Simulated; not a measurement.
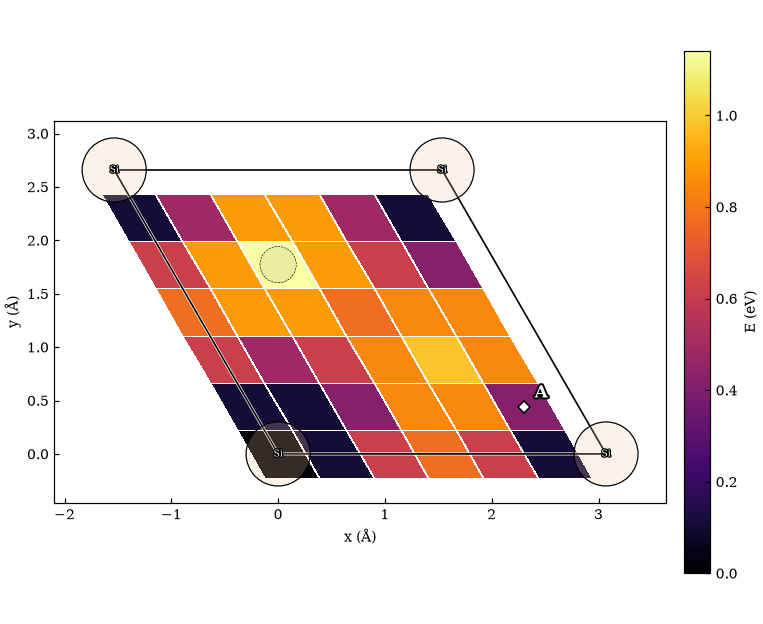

O on a SiC(001) slab cut from the P6_3mc phase, its upper half relaxed before the scan (32 atoms of substrate and one adsorbate in a 2 × 2 cell). O is moved over the surface cell at a fixed height above a rigid substrate; the origin of the map has the adsorbate above Si29; the height is held at 2.20 Å. Places are given modulo a cell vector. The map is drawn in real space over the plane of the surface. The scan uses a 6 × 6 grid; 10 points were computed and 26 follow by symmetry. Places are given in fractions of the 1 × 1 surface cell. Energies are in eV, from the lowest grid point. Energies and slopes of some neighbouring points disagree (a jump in structure or state, or too coarse a mesh). The magnetic moment jumps between some neighbouring points. At a fixed height the lowest place need not be the adsorption site. Computed with DFT PBE+D3(BJ), scalar-relativistic, plane waves, PAW. Settings: cutoff 420 eV, k-mesh 6×6×1, gaussian smearing 0.05 eV, spin-polarised.

The picture shows one coloured cell a grid point, labelled circles for the atoms of the top layer and small ones for the second layer, the outline of one cell of the plane, the point A.

Q: Which way does the force act at A, and how strong is it?

A: A, at (5/6, 1/6) of the cell vectors, is not a stationary point. The computed force is 0.89 eV/Å in the plane, pointing down and right in the picture (components 0.77 and −0.45 eV/Å).

PAW datasets: the set soft_1.

The run behind this (33 atoms in its input) took 29 min (wall time) on 4 threads of Intel Xeon 6975P-C (Granite Rapids). The command was `dft run input.yaml --threads 4 --pin off --max-ram 12288MiB --backend cpu --events-out ev --progress --plain --runs-dir out`. The host was shared, so the time is rough. The program was a development build.
